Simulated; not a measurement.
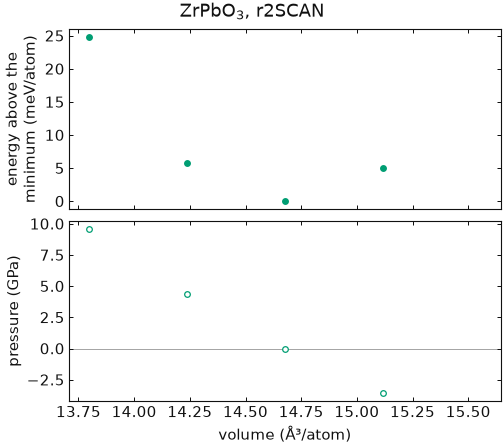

Plotted: energy above the minimum and pressure against volume for ZrPbO₃, space group Amm2 (No. 38).

Cell as given: a = 4.135 Å, b = 4.213 Å, c = 4.213 Å, α = 88.77°, β = 90.00°, γ = 90.00°; 5 atoms.

Computed with an electronic-structure code: third-order Birch-Murnaghan fit to density functional energies at scaled volumes of the given relaxed cell, shape and atoms relaxed at each volume (as far as symmetry leaves them free); energies count from the fitted minimum; plane waves with PAW datasets, Γ-centred k mesh. Level: r2SCAN, no spin polarisation.

wave cutoff 500 eV; k mesh 6×6×6; occupations Gaussian; smearing width 0.02 eV.

The point at volume 15.557 Å³/atom is left out of the plot. What does the calculation give there?

```csv
volume (Å³/atom),energy above the minimum (meV/atom),pressure (GPa)
15.557,18.8,-6.34
```

Wall time of the runs with 5 atoms in the input, where recorded: r2SCAN cell relaxation, 49 s; r2SCAN fixed-volume relaxation (4 runs), 79 to 92 s each. They ran on 2 threads of Arm Neoverse V1. Each time covers all that its run computed. The hosts were shared, and the program was a development build.
